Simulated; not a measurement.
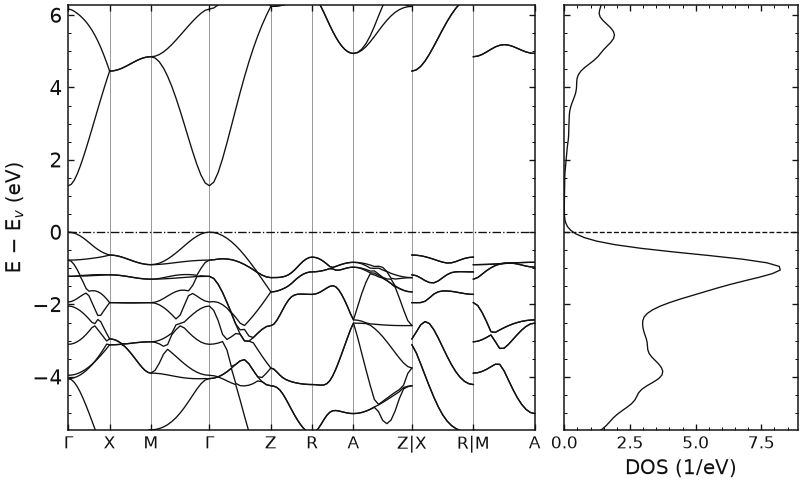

Band structure and density of states. Energies are counted from the top of the valence band. The DOS curve is built from the levels of the k mesh with Gaussians 0.55 eV wide, which also blur the band edges; ripples of that width can come from the mesh.

Which system does the plot belong to?
A. rutile-type SnO₂, space group P4_2/mnm (No. 136), 6 atoms in the cell (a = 4.738 Å, c = 3.187 Å (tetragonal axes)); PBE
B. CsCl-type NiAl, space group Pm-3m (No. 221), 2 atoms in the cell (cubic a = 2.881 Å); LDA
C. Se, space group P3_121 (No. 152), 3 atoms in the cell (a = 4.366 Å, c = 4.954 Å (hexagonal axes)); HISS

Answer. A. A semiconductor. The gap along this path is 1.28 eV and direct: both edges lie at Γ. The top valence level at Γ is a single band, not degenerate (spin aside). The direct gaps are 5.75 eV at M, 5.78 eV at A and 5.09 eV at X. A primitive tetragonal lattice: the path Γ–X–M–Γ–Z–R–A–Z|X–R|M–A runs through the special points of its Brillouin zone.

Method: PBE, built-in PAW, no spin polarisation, no spin-orbit coupling, 6×6×8 k mesh, 420 eV cutoff, Fermi-Dirac smearing of 0.05 eV.

LDA, GGA and most meta-GGA functionals understate gaps. The cell is at 11 GPa in this functional.

Wall-clock times: LDA band structure (2 atoms), 4.9 s on 2 threads of Intel Xeon at 2.5 GHz (Skylake/Cascade Lake); PBE band structure (6 atoms), 16 s on 2 threads of Intel Xeon at 2.5 GHz (Skylake/Cascade Lake); HISS band structure (3 atoms), 93 s on 2 threads of AMD EPYC 9B45 (Zen 5). The times give a sense of scale, and aren't a controlled comparison. The hosts were shared, and the program was a development build.
